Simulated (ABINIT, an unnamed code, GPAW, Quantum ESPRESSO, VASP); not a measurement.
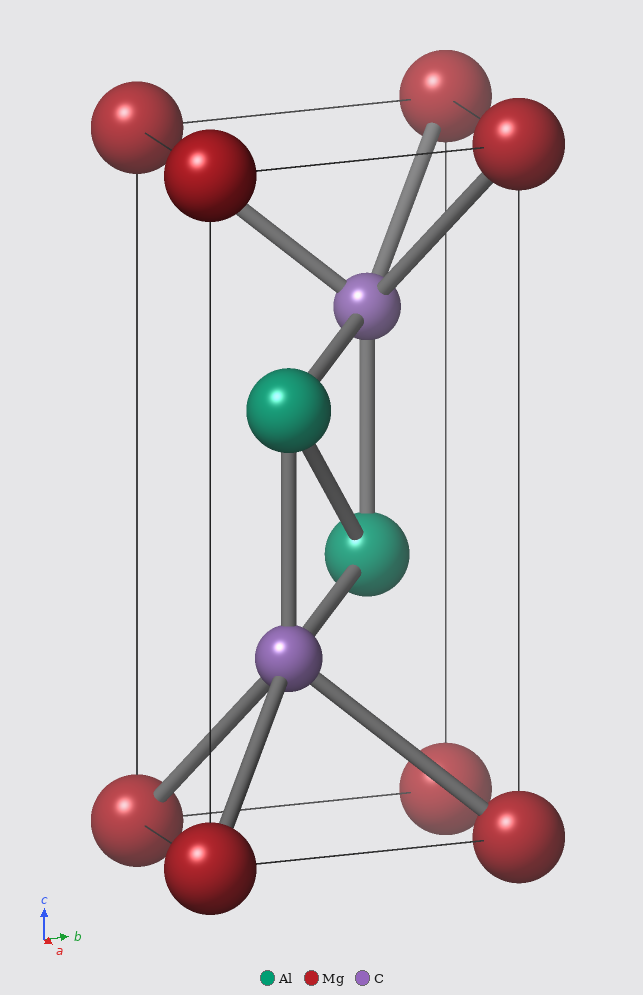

MgAl₂C₂, CaAl₂Si₂ type, space group P-3m1 (No. 164), a = 3.377 Å, b = 3.377 Å, c = 5.817 Å, α = 90.00°, β = 90.00°, γ = 120.00°. Ball-and-stick drawing of the structure, looking slightly off an axis. The conventional unit cell is drawn as a box. The cell is a measured structure from the Crystallography Open Database.

One fixed geometry in five programs or potential sets. Alike in all runs: functional PBE; k mesh 9 × 9 × 5 on the run's cell of 5 atoms; occupations fermi-dirac, width 0.05 eV; no spin polarisation; no spin-orbit coupling.

| program | gap (eV) | pressure (GPa) |
| --- | --- | --- |
| ABINIT (JTH PAW PBE v2.0) | 1.63 | 3.1 |
| VASP (PBE potentials, release 64 Al, Mg, C) | 1.64 | 2.9 |
| Quantum ESPRESSO (SSSP 1.3 efficiency) | ? | ? |
| unnamed-code LAPW (all-electron) | 1.64 | 3.0 |
| GPAW (PAW data 1.2.1) | 1.63 | 3.6 |

**Estimate the row of Quantum ESPRESSO (SSSP 1.3 efficiency).**

A gap of 1.64 eV and a pressure of 3.1 GPa. The other rows span 1.63 to 1.64 eV and 2.9 to 3.6 GPa.

Gaps are the least found on the k-mesh; a mesh with odd divisions misses some points on the zone boundary, so where the band edges lie there the true gap is smaller. Plane-wave pressures hold the error of each finite cutoff.

Run times:

|  | ABINIT | VASP | Quantum ESPRESSO | unnamed code | GPAW |
| --- | --- | --- | --- | --- | --- |
| wall time | — | — | — | 9.9 s | — |
| run on | 1 thread | 1 core | 1 thread | 4 threads | 1 thread |
| processor | Arm Neoverse V1 | Intel Xeon Platinum 8559C (Emerald Rapids) | Arm Neoverse V1 | AMD EPYC 7R43 (Zen 3) | Arm Neoverse V2 |
| launch command | `abinit run.abi > log 2>&1` | `mpirun -np 1 vasp_std > vasp.out` | `OMP_NUM_THREADS=1 pw.x -in pw.in > pw.out` | `dft run input.yaml --threads 4 --pin off --max-ram 12288MiB --backend cpu --events-out ev --progress --plain --runs-dir out` | `OMP_NUM_THREADS=1 python run.py` |

Each time is that of a single run on a host shared with other jobs, which can slow it. A time includes anything else that the run computed. The unnamed code was a development build. Quantum ESPRESSO was version 7.5.
